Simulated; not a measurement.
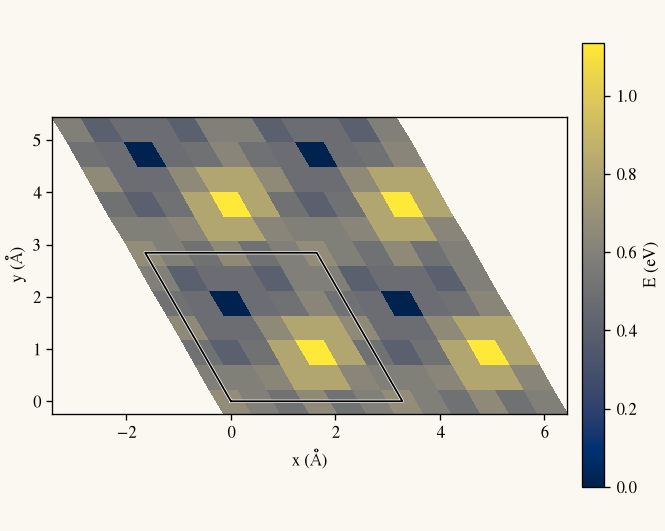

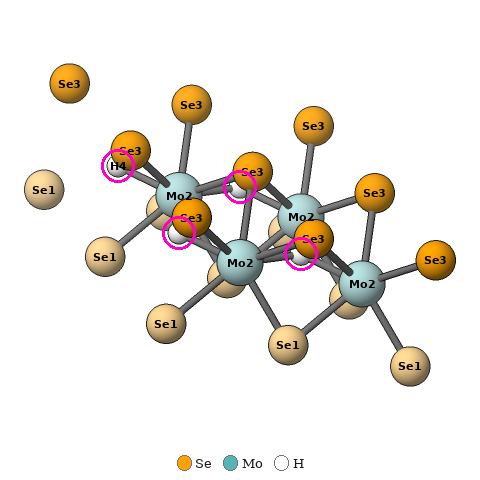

Energy landscape of H on a two-dimensional sheet of MoSe₂ (1H type) (3 atoms of substrate and one adsorbate in a 1 × 1 cell). 
- H is moved over the surface cell; relaxed at each place: the height of the adsorbate's atoms; substrate rigid; the origin of the map has the adsorbate above Se3.
- Places are given modulo a cell vector. The map is drawn in real space over the plane of the surface.
- The scan uses a 6 × 6 grid; 10 points were computed and 26 follow by symmetry.
- Energies: eV, counted from the lowest grid point.
- At some places the adsorbate sinks to or below the level of the top layer. The magnetic moment jumps between some neighbouring points. With one adsorbate in each 1 × 1 cell, its nearest image is 3.3 Å away, so neighbouring adsorbates interact.
- These are results of an electronic-structure code, DFT PBE+D3(BJ), scalar-relativistic, plane waves, PAW, not measurements. Settings: cutoff 420 eV, k-mesh 9×9×1, gaussian smearing 0.05 eV, spin-polarised.

Drawn: one coloured cell a grid point, the outline of one cell of the 2 × 2 shown. The second picture is the structure at the lowest point; rings mark the moved atoms.

Question: What does the map say about the system?

Answer: The lowest grid point is at a place at or below the level of the top layer, (2/6, 4/6) of the cell vectors. The highest grid point, a place at or below the level of the top layer, (4/6, 2/6) of the cell vectors, lies 1.13 eV above the lowest. At the lowest point the adsorbate has 3 Mo at 1.89 Å as nearest neighbours, at the highest 1 Mo at 1.69 Å. Its relaxed height above the top atom is −1.67 Å at the lowest and 0.01 Å at the highest point.

The whole map (10 points run) took 19 min on 1 thread of Intel(R) Xeon(R) 6975P-C (Granite Rapids) (shared host).

PAW datasets: the set soft_1.
